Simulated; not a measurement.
## What a change does: single-point calculation on MnNi3

System: MnNi3 (Pm-3m, 4 atoms in the cell).
Method of the first run: Kohn-Sham DFT of a periodic cell, r2SCAN, built-in PAW, spin-polarised.

The structure derives from an entry of the Crystallography Open Database. Text and figures count atoms from 1; the logs count them from 0 in places.

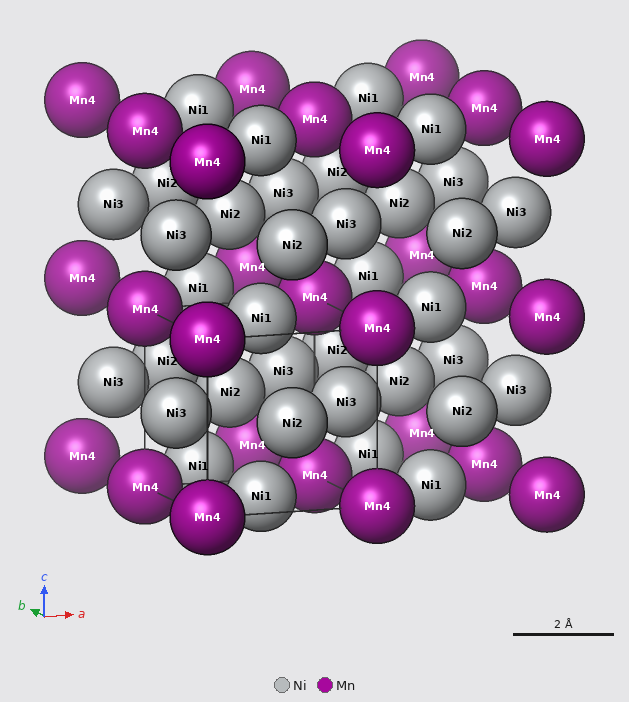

Figure 1. The structure (spheres-only view of the cell of the calculation, repeated 2 × 2 × 2, seen slightly off an axis; atoms are numbered from 1 in the order of the input).

Input, the first run:
```yaml
crystal:
  lattice:
    - [3.6402817379, 0.0, 0.0]
    - [0.0, 3.6402817379, 0.0]
    - [0.0, 0.0, 3.6402817379]
  atoms:
    - { symbol: Ni, position: [0.5, 0.5, 0.0], spin: 1.0 }
    - { symbol: Ni, position: [0.5, 0.0, 0.5], spin: 1.0 }
    - { symbol: Ni, position: [0.0, 0.5, 0.5], spin: 1.0 }
    - { symbol: Mn, position: [0.0, 0.0, 0.0], spin: 4.0 }
hamiltonian:
  xc: r2scan
  pseudopotentials: { kind: paw }
magnetization:
  spin_polarized: true
kpoints:
  mp_grid: { grid: [7, 7, 7] }
scf:
  occupations: { method: fermi_dirac, width: 0.05 }
output:
  forces: true
  stress: true
  eigenvalues: true
```

Command:
```bash
dft run input.yaml --threads 2 --pin off --max-ram 5632MiB --backend cpu --events-out ev --progress --plain --runs-dir out
```

Hardware: 2 threads of Arm Neoverse V1, 24 GiB of memory available, shared host.

Output, shortened to warnings, some set-up lines, iterations and results (the first run):
```
Basis set: ecut = 500 eV, 1237 PW (Γ), exchange–correlation on 108×108×108 points (64 copies of the dense FFT grid, shifted against one another)
Symmetry: 48 space group operations
k-points: 20 of 343
Initial density: superposition of atomic densities (chi_scale 0.1, normalization cell)
[...]
SCF iter   1: F=—  HF=-21437.512404 eV  |F-HF|=—  |Δ(HF+E_count)|=         —  Δρ=4.20e-2 (↑2.69e-2 ↓4.20e-2)  dr2=9.96e-1  dr2_τ=1.62e-2  dr2_m=2.44e-1  M=6.308 μB ∫|m|=6.663 …
SCF iter   2: F=—  HF=-21437.633303 eV  |F-HF|=—  |Δ(HF+E_count)|=   1.21e-1  Δρ=2.12e-2 (↑1.37e-2 ↓2.12e-2)  dr2=1.76e-1  dr2_τ=2.62e-3  dr2_m=4.19e-2  M=6.105 μB ∫|m|=6.819 …
SCF iter   3: F=—  HF=-21438.497531 eV  |F-HF|=—  |Δ(HF+E_count)|=         —  Δρ=4.78e-2 (↑1.78e-2 ↓4.78e-2)  dr2=5.62e-1  dr2_τ=2.58e-3  dr2_m=3.30e-1  M=6.469 μB ∫|m|=7.339 …
SCF iter   4: F=—  HF=-21440.951293 eV  |F-HF|=—  |Δ(HF+E_count)|=    2.45e0  Δρ=9.87e-2 (↑5.15e-2 ↓9.87e-2)  dr2=5.27e0  dr2_τ=8.97e-3  dr2_m=6.02e-1  M=5.988 μB ∫|m|=6.962 …
SCF iter   5: F=—  HF=-21440.058949 eV  |F-HF|=—  |Δ(HF+E_count)|=   8.92e-1  Δρ=1.95e-2 (↑1.95e-2 ↓1.89e-2)  dr2=4.70e-1  dr2_τ=1.49e-2  dr2_m=9.37e-3  M=5.991 μB ∫|m|=6.988 …
[... 16 lines ...]
SCF iter  22: F=—  HF=-21440.540515 eV  |F-HF|=—  |Δ(HF+E_count)|=   9.87e-8  Δρ=2.62e-6 (↑8.40e-7 ↓2.62e-6)  dr2=3.07e-9  dr2_τ=1.01e-11  dr2_m=5.78e-10  M=5.759 μB …
SCF iter  23: F=—  HF=-21440.540516 eV  |F-HF|=—  |Δ(HF+E_count)|=   1.09e-8  Δρ=2.19e-6 (↑7.23e-7 ↓2.19e-6)  dr2=2.13e-9  dr2_τ=7.05e-12  dr2_m=4.18e-10  M=5.759 μB …
SCF iter  24: F=—  HF=-21440.540516 eV  |F-HF|=—  |Δ(HF+E_count)|=   8.05e-9  Δρ=1.59e-6 (↑6.87e-7 ↓1.59e-6)  dr2=9.86e-10  dr2_τ=5.69e-12  dr2_m=2.83e-10  M=5.759 μB …
SCF iter  25: F=-21440.540516 eV  HF=-21440.540516 eV  |F-HF|=5.12e-9  |Δ(HF+E_count)|=   2.68e-8  Δρ=3.92e-6 (↑1.82e-6 ↓3.92e-6)  dr2=1.03e-8  dr2_τ=1.41e-11  dr2_m=6.83e-10 …
SCF 1 converged in 25 iterations: F = -21440.540516 eV  dr2 = 1.03e-8
this state was not tested for a lower state beside it, because the mixer in use, unlike msr1, does not test its closes by its own steps (another_mixer; see scf.mixing.algorithm and scf.lower_state_search)
SCF converged after 25 iterations
Magnetization: 5.7588 μB (37.3794 up, 31.6206 down)
Absolute magnetization: 6.7200 μB (∫|ρ↑−ρ↓|, with the PAW one-centre terms)
Spin contamination: 0.2987 ħ² per cell (⟨S²⟩ above its minimum at these occupations)
Per-site moments (μB) at R_I (Å): [(0.773696314985093, 1.061803009698189), (0.7736963149850933, 1.061803009698189), (0.7736963149850934, 1.061803009698189), (3.6790205523201913, 1.061803009698189)]
Free energy (F): -21440.540516 eV
Harris-Foulkes:  -21440.540516 eV  (|F-HF|=5.12e-9)
Internal energy: -21440.520711 eV  (E = F + TS)
E sigma→0 (E₀):  -21440.530613 eV
Entropy (-TS):   -0.019804 eV (-4.951 meV/atom)
Fermi energy:    16.293454 eV
--- Per-component energies (eV) ---
  E_band       = -1240.915582
  E_kinetic    = 1144.326269
  E_local      = -12598.854589  (includes V_loc(G=0)·N_el)
  E_nonlocal   = 2170.161237
  E_hartree    = 5259.329470
  E_xc         = -343.217692
  E_vxc        = -508.499747  (∫ρ·V_xc dr)
  E_paw        = -6247.754864  (= ΣΔE_a)
  E_vpaw       = -2003.744721  (= ΣTr[D̂ρ^β])
  E_aug_tail   = 0.000658  (compensation charges beyond the density's cutoff)
  E_vtau       = 37.050637  (kinetic-family band-sum trace: ∫τ·v_τ [+ j·A + Jᵃ·Aᵃ] dr)
  E_ewald      = -10823.327950
  E_core_change = -1.183249  (= ΣΔE_core)
  E_smearing   = -0.019804  (= −TS)
  E_closure    = 0.000000  (closes the sum)
  Σ components = -21440.540516   (vs F -21440.540516, Δ=0.00e0)
--- Forces (eV/Å), atoms counted from 1 ---
  atom   1  Ni     0.00000000    -0.00000000     0.00000000
  atom   2  Ni     0.00000000    -0.00000000    -0.00000000
  atom   3  Ni     0.00000000     0.00000000     0.00000000
  atom   4  Mn    -0.00000000     0.00000000     0.00000000
  max |Σ_I F_I| component: 2.14e-28 eV/Å
--- Stress (GPa, compression-positive) ---
      -11.814517       0.000000       0.000000
        0.000000     -11.814517       0.000000
        0.000000       0.000000     -11.814517
  P = ⅓ Tr σ = -11.8145 GPa (-118.145 kbar)
```

For the second run the input was changed thus:
```diff
-  xc: r2scan
+  xc: lda
```

What does this change do to the results?

The total energies belong to different methods, so their difference says nothing on which is more stable or more accurate. The net moment of the cell goes from 5.76 to 4.77 μB. The pressure goes from −11.81 to −24.94 GPa. The functional changes from r2SCAN to LDA. The SCF takes 14 iterations against 25. The default cutoff goes from 500 to 420 eV with the change. The plane waves at Γ go from 1237 to 949. On the same kind of shared host the second run took about 0.31 times as long.

Output, shortened to warnings, some set-up lines, iterations and results (the second run):
```
Basis set: ecut = 420 eV, 949 PW (Γ)
Symmetry: 48 space group operations
k-points: 20 of 343
Initial density: superposition of atomic densities (chi_scale 0.1, normalization cell)
[...]
SCF iter   1: F=—  HF=-21159.363796 eV  |F-HF|=—  |Δ(HF+E_count)|=         —  Δρ=1.06e-1 (↑1.06e-1 ↓4.49e-2)  dr2=3.16e0  dr2_m=1.78e0  M=4.633 μB ∫|m|=4.814 μB  β_m=0.30  …
SCF iter   2: F=—  HF=-21158.111955 eV  |F-HF|=—  |Δ(HF+E_count)|=    1.25e0  Δρ=4.14e-2 (↑3.37e-2 ↓4.14e-2)  dr2=3.39e-1  dr2_m=5.23e-1  M=4.749 μB ∫|m|=4.965 μB  β_m=0.35  …
SCF iter   3: F=—  HF=-21159.325042 eV  |F-HF|=—  |Δ(HF+E_count)|=    1.21e0  Δρ=3.04e-2 (↑1.37e-2 ↓3.04e-2)  dr2=1.31e-1  dr2_m=1.90e-1  M=4.808 μB ∫|m|=5.064 μB  β_m=0.57  …
SCF iter   4: F=—  HF=-21160.708985 eV  |F-HF|=—  |Δ(HF+E_count)|=    1.38e0  Δρ=3.38e-2 (↑1.11e-2 ↓3.38e-2)  dr2=6.31e-1  dr2_m=6.74e-2  M=4.703 μB ∫|m|=4.995 μB  β_m=0.60  …
SCF iter   5: F=—  HF=-21161.018046 eV  |F-HF|=—  |Δ(HF+E_count)|=   3.09e-1  Δρ=1.12e-2 (↑1.12e-2 ↓7.47e-3)  dr2=1.04e-1  dr2_m=9.46e-3  M=4.808 μB ∫|m|=5.116 μB  β_m=0.67  …
[... 5 lines ...]
SCF iter  11: F=—  HF=-21161.004271 eV  |F-HF|=—  |Δ(HF+E_count)|=   6.72e-7  Δρ=3.70e-5 (↑2.12e-5 ↓3.70e-5)  dr2=1.35e-6  dr2_m=4.51e-8  M=4.768 μB ∫|m|=5.086 μB  β_m=0.98  …
SCF iter  12: F=—  HF=-21161.004271 eV  |F-HF|=—  |Δ(HF+E_count)|=   1.61e-7  Δρ=1.54e-5 (↑6.82e-6 ↓1.54e-5)  dr2=1.82e-7  dr2_m=1.06e-8  M=4.768 μB ∫|m|=5.086 μB  β_m=0.93  …
SCF iter  13: F=—  HF=-21161.004271 eV  |F-HF|=—  |Δ(HF+E_count)|=  4.15e-10  Δρ=4.23e-6 (↑2.91e-6 ↓4.23e-6)  dr2=1.65e-8  dr2_m=2.59e-9  M=4.768 μB ∫|m|=5.086 μB  β_m=0.97  …
SCF iter  14: F=-21161.004271 eV  HF=-21161.004271 eV  |F-HF|=2.78e-8  |Δ(HF+E_count)|=   1.98e-9  Δρ=5.40e-6 (↑3.04e-6 ↓5.40e-6)  dr2=2.82e-8  dr2_m=1.97e-9  M=4.768 μB …
SCF 1 converged in 14 iterations: F = -21161.004271 eV  dr2 = 2.82e-8
SCF converged after 14 iterations
Magnetization: 4.7684 μB (36.8842 up, 32.1158 down)
Absolute magnetization: 5.0885 μB (∫|ρ↑−ρ↓|, with the PAW one-centre terms)
Spin contamination: 0.1514 ħ² per cell (⟨S²⟩ above its minimum at these occupations)
Per-site moments (μB) at R_I (Å): [(0.5309782067521348, 1.061803009698189), (0.5309782067521334, 1.061803009698189), (0.5309782067521348, 1.061803009698189), (3.169989875342673, 1.061803009698189)]
Free energy (F): -21161.004271 eV
Harris-Foulkes:  -21161.004271 eV  (|F-HF|=2.78e-8)
Internal energy: -21160.967630 eV  (E = F + TS)
E sigma→0 (E₀):  -21160.985950 eV
Entropy (-TS):   -0.036641 eV (-9.160 meV/atom)
Fermi energy:    15.945603 eV
--- Per-component energies (eV) ---
  E_band       = -1159.209249
  E_kinetic    = 1148.294052
  E_local      = -12585.568757  (includes V_loc(G=0)·N_el)
  E_nonlocal   = 2164.266049
  E_hartree    = 5231.114971
  E_xc         = -364.003204
  E_vxc        = -470.309440  (∫ρ·V_xc dr)
  E_paw        = -5933.430164  (= ΣΔE_a)
  E_vpaw       = -1878.131862  (= ΣTr[D̂ρ^β])
  E_aug_tail   = 0.001058  (compensation charges beyond the density's cutoff)
  E_ewald      = -10823.327950
  E_core_change = 1.686314  (= ΣΔE_core)
  E_smearing   = -0.036641  (= −TS)
  E_closure    = -0.000000  (closes the sum)
  Σ components = -21161.004271   (vs F -21161.004271, Δ=0.00e0)
--- Forces (eV/Å), atoms counted from 1 ---
  atom   1  Ni    -0.00000000    -0.00000000    -0.00000000
  atom   2  Ni    -0.00000000    -0.00000000     0.00000000
  atom   3  Ni     0.00000000     0.00000000     0.00000000
  atom   4  Mn    -0.00000000     0.00000000     0.00000000
  max |Σ_I F_I| component: 3.84e-29 eV/Å
--- Stress (GPa, compression-positive) ---
      -24.935214       0.000000       0.000000
        0.000000     -24.935214       0.000000
        0.000000       0.000000     -24.935214
  P = ⅓ Tr σ = -24.9352 GPa (-249.352 kbar)
```

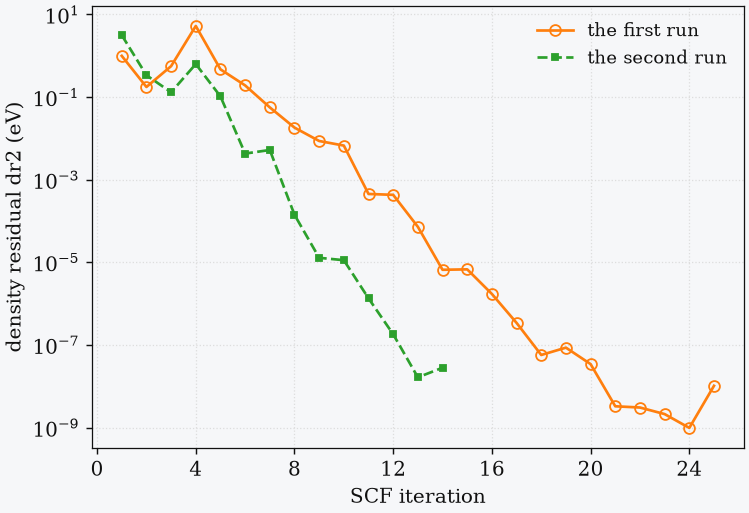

Figure 2. Convergence of the two runs: density residual dr2 against the SCF iteration. The first run takes 25 iterations in all, and the second run takes 14.

The two runs side by side:

| quantity | the first run | the second run |
| --- | --- | --- |
| outcome | converged | converged |
| free energy per atom (eV) | −5360.1351 | −5290.2511 |
| energy per atom, smearing taken to zero (eV) | −5360.1327 | −5290.2465 |
| gap on the mesh (eV) | 0.00 | 0.00 |
| net moment of the cell (μB) | 5.76 | 4.77 |
| absolute moment of the cell (μB) | 6.72 | 5.09 |
| pressure (GPa) | −11.81 | −24.94 |
| largest force (eV/Å) | 0.000 | 0.000 |
| SCF iterations | 25 | 14 |
| irreducible k-points | 20 | 20 |
| plane waves at Γ | 1237 | 949 |
| wall time (shared host) | 22 s | 7 s |

For the first run: Warnings: no lower state was ruled out. Points of doubt noted for this run: state may lie high. The cell is under a tension of 11.8 GPa at this level, so it is not at its volume of zero pressure. For the second run: The cell is under a tension of 25 GPa at this level, so it is not at its volume of zero pressure.
